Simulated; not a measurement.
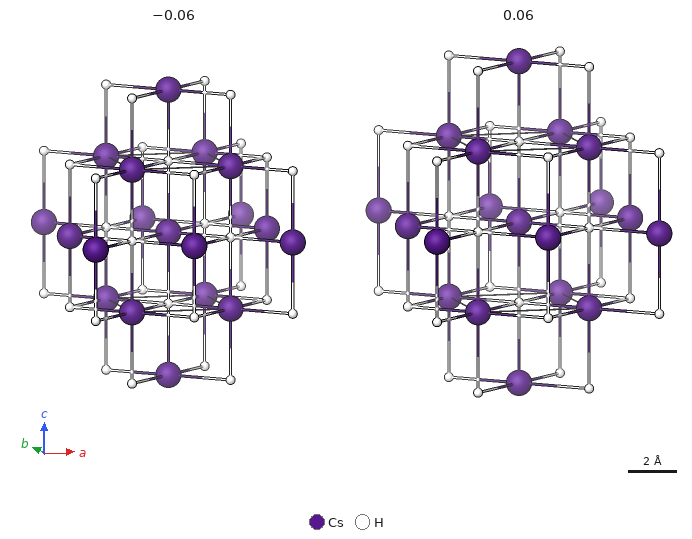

Crystalline CsH (set up in Fm-3m), under equal strain along all axes (cell held, atoms fixed by symmetry), with energies (extrapolated to zero smearing) counted from the relaxed crystal, which is the row at zero; the cubic crystal is set up in a tetragonal cell with a = a(cubic)/√2 and c = a(cubic). The picture shows the first and the last member. A ball-and-stick model of the cell of the calculation, seen slightly off an axis.

Computed with an electronic-structure code: DFT PBE, scalar-relativistic, plane waves, PAW. Set-up: plane-wave cutoff 420 eV; k-point mesh 6 × 6 × 4; occupations gaussian; smearing width 0.02 eV; no spin polarisation.

```
strain  energy (meV/atom)  a (Å)  c (Å)  band gap (eV)
 −0.06              36.59  4.276  6.047           2.11
 −0.04              15.45  4.367  6.176           2.21
 −0.02               3.71  4.458  6.304           2.29
   0.0               0.00  4.549  6.433           2.36
  0.02                  ?      ?      ?              ?
  0.04              11.96  4.731  6.690           2.45
  0.06              25.67  4.822  6.819           2.47
```

Fill in the missing row.

A parabola through three neighbouring rows (0.0, 0.04, 0.06) gives, with Lagrange weights, (0.3333)(0.00) + (1.0000)(11.96) + (−0.3333)(25.67) = 3.40 meV/atom. The calculation gives 3.10 meV/atom (a = 4.640 Å, c = 6.562 Å). The estimate is 0.30 meV/atom too high. For the gap a parabola through the rows 0.0, 0.04, 0.06 gives 2.41 eV, and the calculation 2.41 eV (semilocal gaps, lower than measured ones as a rule). From the first member to the last: Cs–H 3.024 → 3.409 Å.

The whole series:

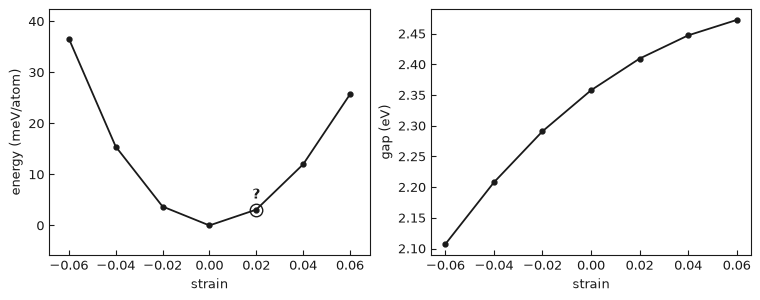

Run times: 7 of the runs behind this (PBE single point; inputs of 4 atoms) took 2.1 to 3.4 s of wall time each (median 2.6 s), on one thread (processor not recorded). The program was a development build.
